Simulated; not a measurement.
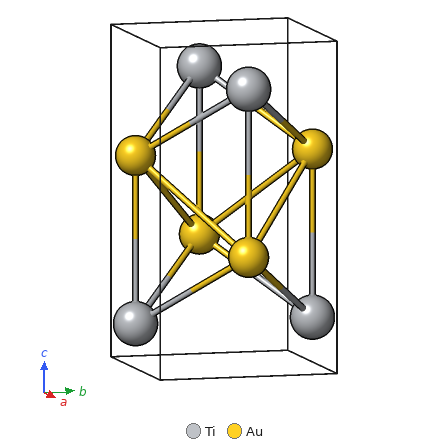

System: TiAu, space group P4/nmm (No. 129). The picture shows the cell.

Structure:
```
CELL_PARAMETERS angstrom
3.34947 0.00000 0.00000
0.00000 3.34947 0.00000
0.00000 0.00000 6.11647
ATOMIC_POSITIONS crystal
Ti 0.00000 0.50000 0.86523
Ti 0.50000 0.00000 0.13477
Au 0.00000 0.50000 0.35942
Au 0.50000 0.00000 0.64058
```

Computed with an electronic-structure code: deformation of a crystal at fixed volume, lengths along the axis scaled against those across it, fractional coordinates fixed, by plane-wave density functional theory with PAW datasets, free energies less that of the undisturbed cell, pressure positive in compression; scalar-relativistic. Level: PBE, no spin polarisation.

wave cutoff 420 eV; k mesh 16×16×10; occupations Gaussian; smearing width 0.15 eV; k shift (0, 0, 0) (mesh steps); start relaxed; path tetragonal; axis direction (0, 0, 1) (Cartesian unit vector).

What does the calculation give for the energy change and pressure against relative axial ratio? The relative axial ratio takes the values 0.85, 0.92, 0.96, 1.00, 1.05, 1.10, 1.20.

The energy change is 106 meV/atom at relative axial ratio 0.85 and 64 meV/atom at 1.20; the lowest computed point is at relative axial ratio 1.00 (0 meV/atom), in a single well. The pressure goes from 2.955 GPa at relative axial ratio 0.85 to 1.900 GPa at 1.20, not monotonically, with a low of 0.034 GPa at 1.00.

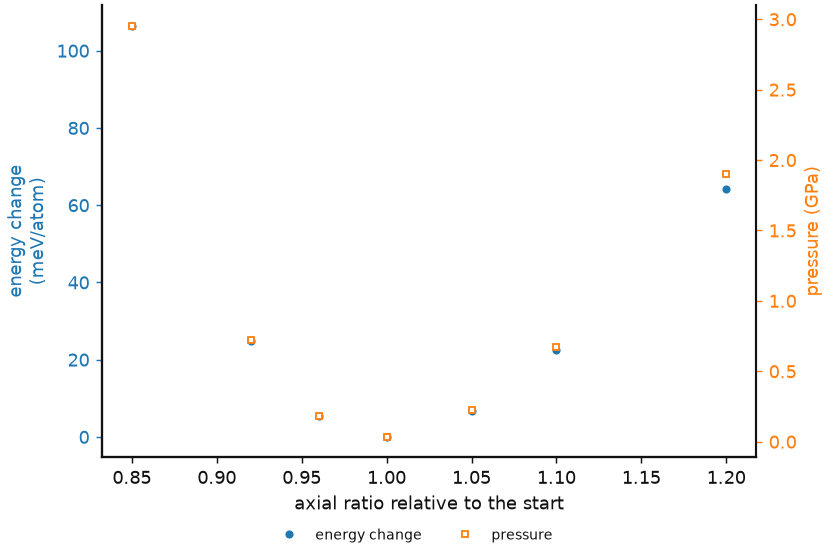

Limits of the calculation: the atomic fractions, and in a volume scan the shape, are frozen while scaling, which makes layered, chain and framework solids too stiff.

Cost: 7 of the runs behind this (PBE single point; inputs of 4 atoms) took 27 to 41 s of wall time each (median 29 s), on one thread of Arm Neoverse V1. Launch command: `dft run input.yaml --threads 1 --pin off --max-ram 2560MiB --backend cpu --events-out ev --progress --plain --runs-dir out`. The hosts were shared, and the program was a development build.
